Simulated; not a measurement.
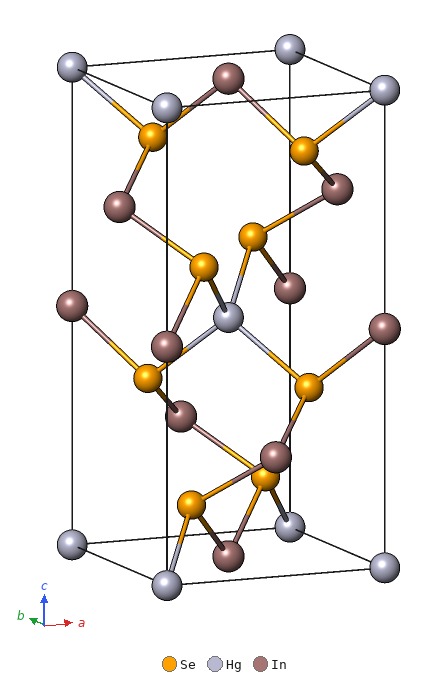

Ball-and-stick drawing of the structure, looking slightly off an axis. The wireframe shows the conventional unit cell. Cell: a = 5.72 Å, b = 5.72 Å, c = 11.70 Å, α = 90.00°, β = 90.00°, γ = 90.00°.

What is drawn is a structure as deposited in the Crystallography Open Database, scaled to 97.5 % of the listed volume; it hasn't been relaxed. It was the input of a calculation with the program.

Notes on the structure:

Answer. The stoichiometry is In2HgSe4. Space group I-4 (No. 82), lattice body-centred tetragonal. It has 14 atoms to the cell (4 In, 2 Hg, 8 Se). About every Se there are two In and one Hg in a trigonal pyramidal arrangement (about 2.6 Å to In, 2.6 Å to Hg). About every Hg there are four Se in a distorted tetrahedral arrangement at about 2.6 Å. Each In atom has four Se in a distorted tetrahedral arrangement at about 2.6 Å around it. The bonds build a three-dimensional framework.

All computed values are from DFT, PAW plane waves, r2SCAN. Settings: a 500 eV plane-wave basis, k-points about 0.24 Å⁻¹ apart, cold smearing of 0.16 eV, no spin polarisation.

What does the calculation say: metal or gapped?

Answer. A semiconductor at this level, with a gap of 1.10 eV on the k-mesh.

Give the Bader charge of each element.

Answer. In +1.13 e; Hg +0.39 e; Se -0.66 e.

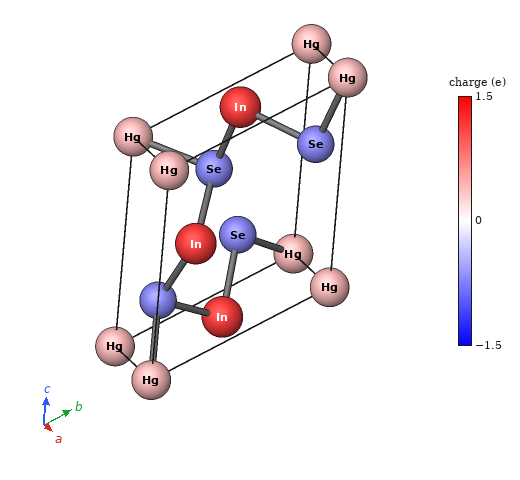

The atoms coloured by those charges. The run's cell of 7 atoms is drawn, so axes and origin can differ from the first picture.

Can this geometry be taken as optimised?

Answer. No. The largest force is 0.61 eV/Å, on Se. The pressure is 4.4 GPa, so the cell would expand.

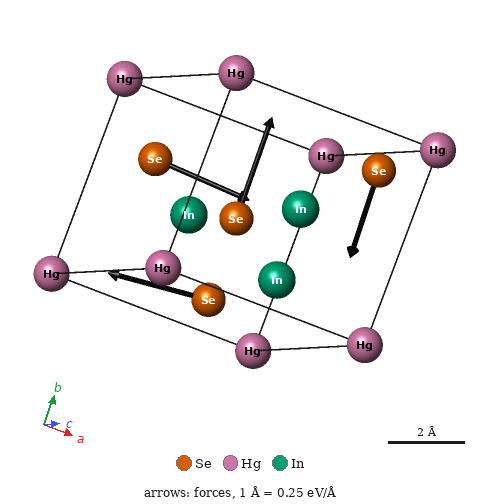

The forces as arrows. The run's cell of 7 atoms is drawn, so axes and origin can differ from the first picture.

The run behind this (7 atoms in its input) took 3.9 min (wall time) on one thread (processor not recorded). The program was a development build.
